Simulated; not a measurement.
Read the following structure.

```
Si O
1.0
     5.17861    0.00000    0.00000
     0.00000    5.17861    0.00000
     0.00000    0.00000    7.21590
Si O
4 8
Cartesian
  1.1361 1.1361 0.0000
  1.4532 3.7254 5.4119
  3.7254 1.4532 1.8040
  4.0425 4.0425 3.6080
  2.9304 3.8602 4.7671
  2.2482 1.3184 1.1592
  3.8602 2.9304 2.4488
  1.2709 4.8375 6.5711
  1.3184 2.2482 6.0568
  0.3411 3.9077 4.2528
  4.8375 1.2709 0.6448
  3.9077 0.3411 2.9631
```

Say what kind of structure these coordinates give.

Answer. The structure is one of SiO2. Space group P4_32_12 (No. 96), lattice primitive tetragonal. In the cell are 4 Si, 8 O, which makes 4 formula units. The polyhedra are SiO4 tetrahedra; they share corners. Each Si atom is coordinated by four O in a tetrahedral arrangement at 1.62 Å. Around each O lie two Si in a bent arrangement at 1.62 Å. The bonds build a three-dimensional framework.

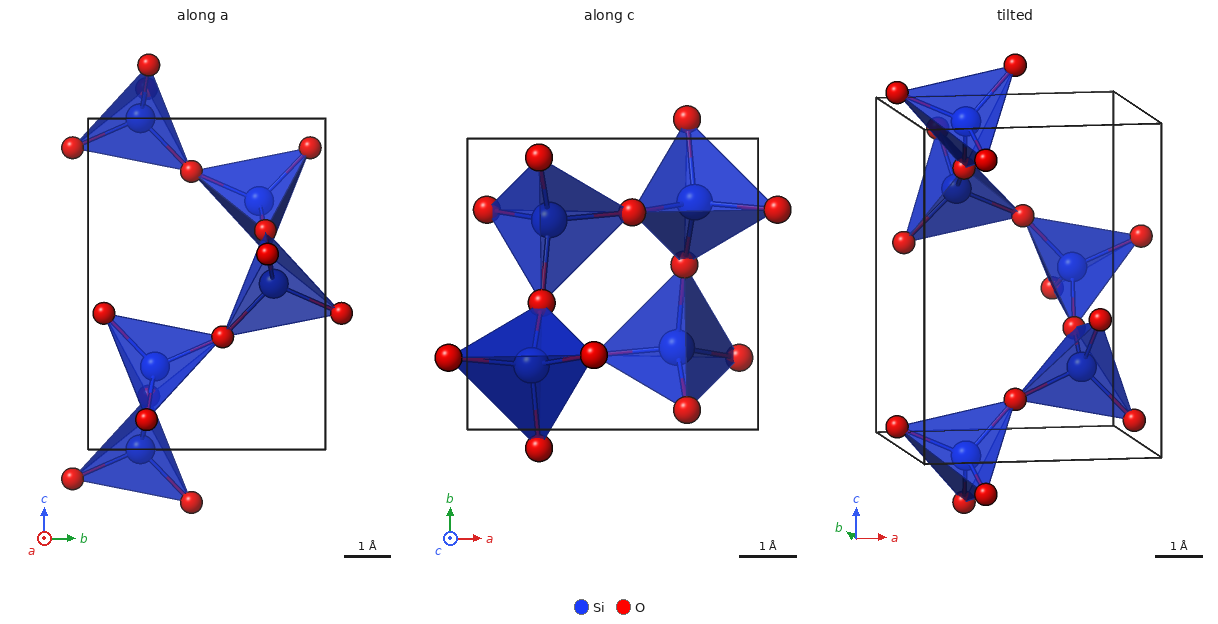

We look at a polyhedral model of the crystal along the a axis, along the c axis and slightly off an axis. Atoms at the boundary of the conventional unit cell (the box) are drawn once for each face, edge or corner they touch. A few atoms beyond the faces are included.

Its origin is a structure listed in the Materials Project. Later steps of the study changed the cell or its atoms. An electronic-structure calculation with the program was run on it.

The run behind this (12 atoms in its input, 3 SCF iterations) needed 60 s of wall time on 2 threads of Arm Neoverse V1, with a peak memory of 0.48 GiB. Command: `dft run input.yaml --threads 2 --pin off --max-ram 5120MiB --backend cpu --events-out ev --progress --plain --runs-dir out`. The host was shared, and the program was a development build.
